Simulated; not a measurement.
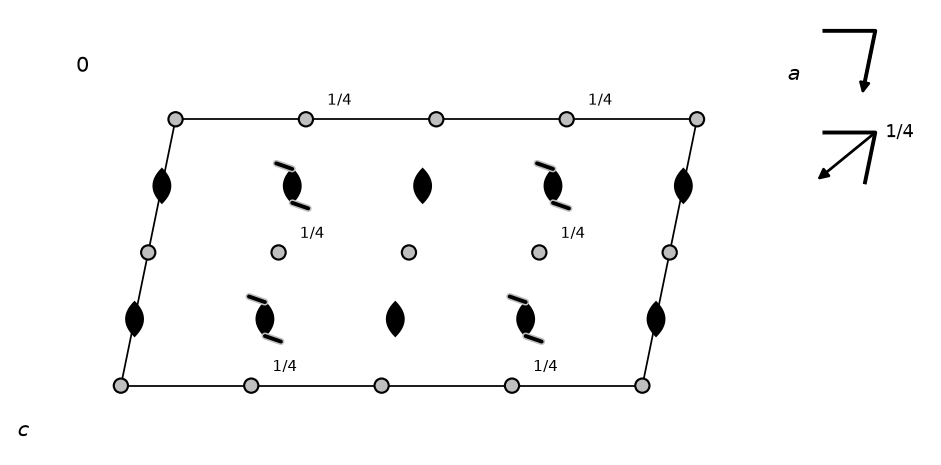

Symmetry elements of a space group, projected down b, computed from the operations of a computed or model structure of composition PdBr2.

Symbols follow the International Tables: origin at the upper left, the third axis towards the viewer; heavy, dashed, dotted, dash-dotted and dash-dot-dot lines are mirror, in-plane glide, out-of-plane glide, diagonal (n; with arrows d) and double (e) glide planes seen edge on; arrows at the rim are 2 (full head) and 2₁ (half head) axes in the plane; the corner sign is a plane parallel to the page; fractions are heights. Handed screw axes carry their printed symbol instead of tails.

**Which space group is it?**

C2/c, No. 15; C-centred monoclinic, point group 2/m, 8 general positions a cell.

**List the elements shown.**

2₁ axes along b at (1/4, 1/4), (1/4, 3/4), (3/4, 1/4), (3/4, 3/4); 2 axes along b at (1/4, 0), (1/4, 1/2), (3/4, 0), (3/4, 1/2); inversion centres at (0, 0), (0, 1/4; b height 1/4), (0, 1/2), (0, 3/4; b height 1/4), (1/2, 0), (1/2, 1/4; b height 1/4), (1/2, 1/2), (1/2, 3/4; b height 1/4); a c glide plane normal to b at height 0; an n glide plane normal to b at height 1/4. Heights repeat every half period; positions are (c, a) fractions, modulo 1.

**Write the general positions (in any order).**

For each centring vector (0, 0, 0), (1/2, 1/2, 0):
x, y, z
−x, −y, −z
−x, y, −z+1/2
x, −y, z+1/2

The PBE+D3(BJ) fixed-volume relaxation behind this (6 atoms in its input) needed 4.3 min of wall time on one thread of Arm Neoverse V1. The command was `dft run input.yaml --threads 1 --pin off --max-ram 2560MiB --backend cpu --events-out ev --progress --plain --runs-dir out`. The host was shared with other jobs. The program was a development build.
